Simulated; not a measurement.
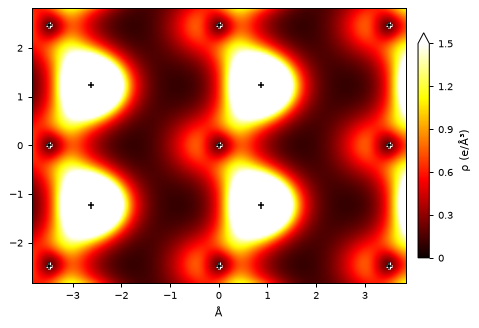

The valence electron density on a plane through atoms (crosses mark nuclei in the plane).

Level of theory: DFT PBE, scalar-relativistic, plane waves, PAW.

Candidates:
A. Ni₃Sn₄, a = 12.31 Å, b = 4.10 Å, c = 5.27 Å, α = 90.00°, β = 105.17°, γ = 90.00°. Space group C2/m; computed without spin polarisation.
B. BN, a = 3.49 Å, b = 3.49 Å, c = 3.49 Å, α = 90.00°, β = 90.00°, γ = 90.00°. Space group F-43m; computed pressure about 52 GPa in this cell.

Q: Which candidate gave the map?

A: Candidate B: BN on the (101) plane of the conventional cell, which holds B and N. B–N (1.51 Å): ρ at the midpoint is about 1.6 e/Å³.

Time and hardware: of two timed runs behind this (PBE cell relaxation), the shorter needed 3 s of wall time and the longer 2.2 min, on 1 to 4 threads of Intel Xeon Platinum 8259CL (Skylake/Cascade Lake) or Intel Xeon Platinum 8488C (Sapphire Rapids). Shared hosts; development build.
